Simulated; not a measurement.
A periodic structure is given below.

```xyz
8
Lattice="2.5870 0.0000 0.0000 0.0000 4.4098 0.0000 0.0000 0.0000 6.9642" Properties=species:S:1:pos:R:3 pbc="T T T"
C     1.2935    2.8777    0.0000
C     1.2935    1.5321    0.0000
C     1.2935    0.6728    3.4821
C     1.2935    3.7370    3.4821
C     0.0000    2.8777    3.4821
C     0.0000    1.5321    3.4821
C     0.0000    0.6728    0.0000
C     0.0000    3.7370    0.0000
```

Describe what this structure looks like.

Answer. The element is carbon. The symmetry is that of Fmmm (No. 69), on a face-centred orthorhombic lattice. The cell holds eight atoms. Each C has three C in a distorted trigonal planar arrangement at 1.35 to 1.55 Å. The contacts within bonding distance build C layers parallel to (001).

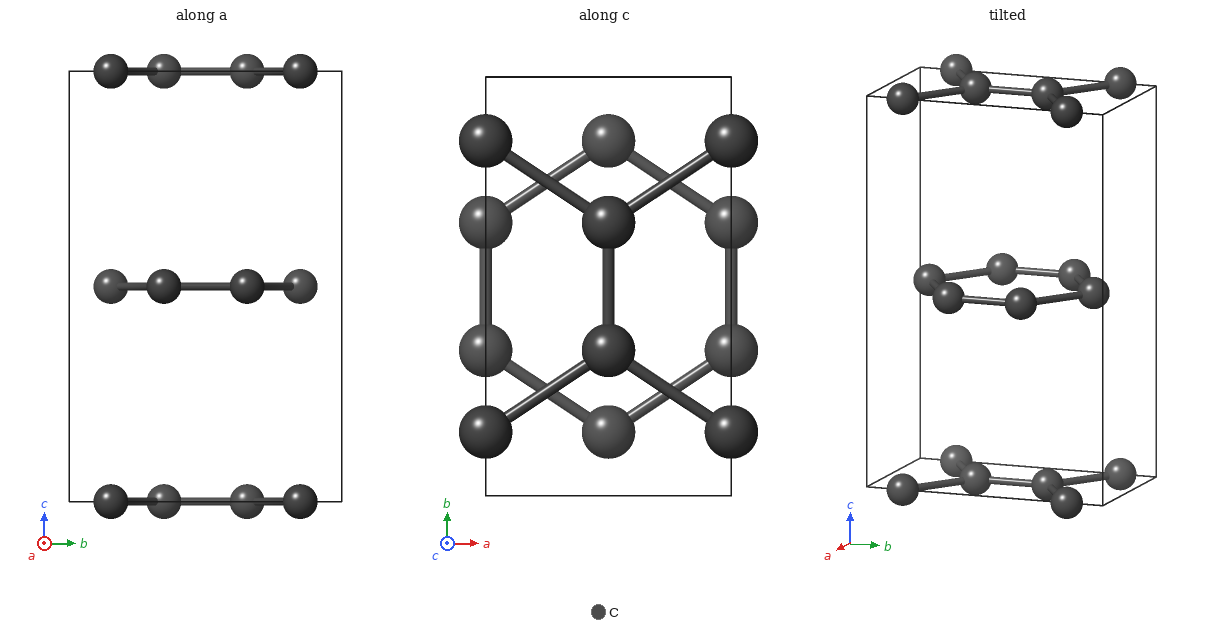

The figure gives a ball-and-stick picture of the atoms, viewed along the a axis, along the c axis and slightly off an axis. Thin lines show the conventional unit cell, with boundary atoms drawn in all their periodic places. Colours: carbon dark grey.

Starting structure: a structure as deposited in the Crystallography Open Database. The cell was then strained or its atoms displaced on purpose. It was the input of a calculation with the program.

At this level of theory the cell isn't at rest (stretched, at -19 GPa and forces up to 5.6 eV/Å), so its distances can differ from those at equilibrium, the more so the softer the solid.

The PBE single point behind this (2 atoms in its input) needed 3.5 s (wall time) on one thread (processor not recorded). Command: `dft run input.yaml --threads 1 --pin off --max-ram 1331MiB --backend cpu --events-out ev --progress --plain --runs-dir out`. The program was a development build.
